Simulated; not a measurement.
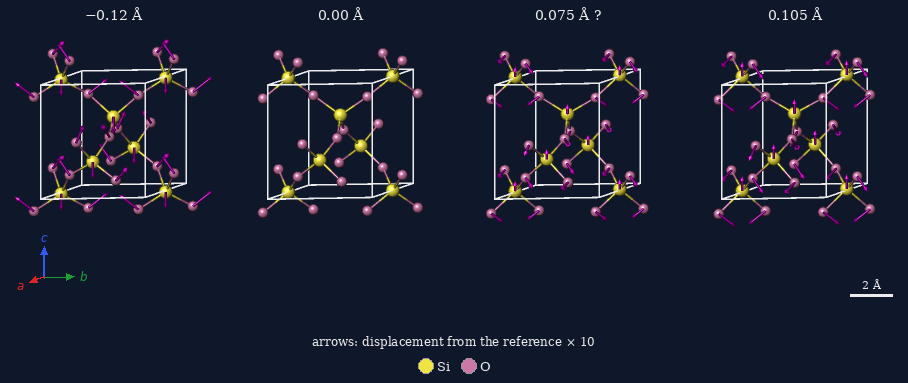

Energy scan for solid SiO$_{2}$ (P6_422), in which a normal mode at the zone centre is frozen in with the cell fixed, the amplitude being the largest displacement of an atom. The picture is a ball-and-stick view of the cell of the calculation, seen slightly off an axis. Purple arrows: displacements from the reference.

Computed with DFT LDA, scalar-relativistic, plane waves, PAW. Settings: plane-wave cutoff 420 eV; k-point mesh 6 × 6 × 4; occupations gaussian; smearing width 0.05 eV; no spin polarisation. Energies (free energies at the smearing named) are counted from the relaxed crystal.

```csv
largest displacement (Å),energy change (meV/cell)
−0.120,597
−0.060,147
0.000,0
0.015,9
0.030,37
0.045,83
0.075,?
0.090,333
0.105,455
```

> Fill in the missing row.

A straight line between the two neighbours gives 250 meV/cell. A cubic through the four nearest rows (0.030, 0.045, 0.090, 0.105) gives, with Lagrange weights, (−0.2000)(37) + (0.5000)(83) + (1.0000)(333) + (−0.3000)(455) = 231 meV/cell. The calculation gives 230 meV/cell, so the cubic is 1 meV/cell too high and the straight line 20 meV/cell too high, as the curve bends upwards here.

The whole profile:

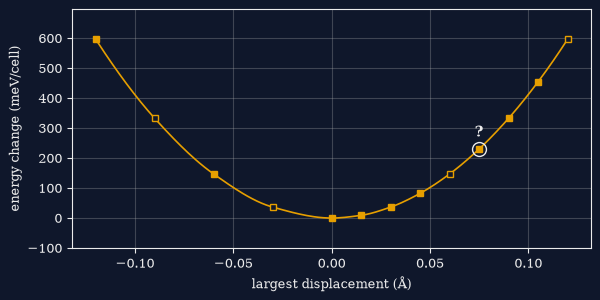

Wall time of the runs, where recorded: LDA single point (9 runs, 9 atoms), 11 to 21 s each; LDA phonon run, 3.7 min. They ran on 2 threads of AMD EPYC (Zen 3). Launch command: `dft run input.yaml --threads 2 --pin off --max-ram 5120MiB --backend cpu --events-out ev --progress --plain --runs-dir out`. The times give a sense of scale, and aren't a controlled comparison. The hosts were shared, and the program was a development build.
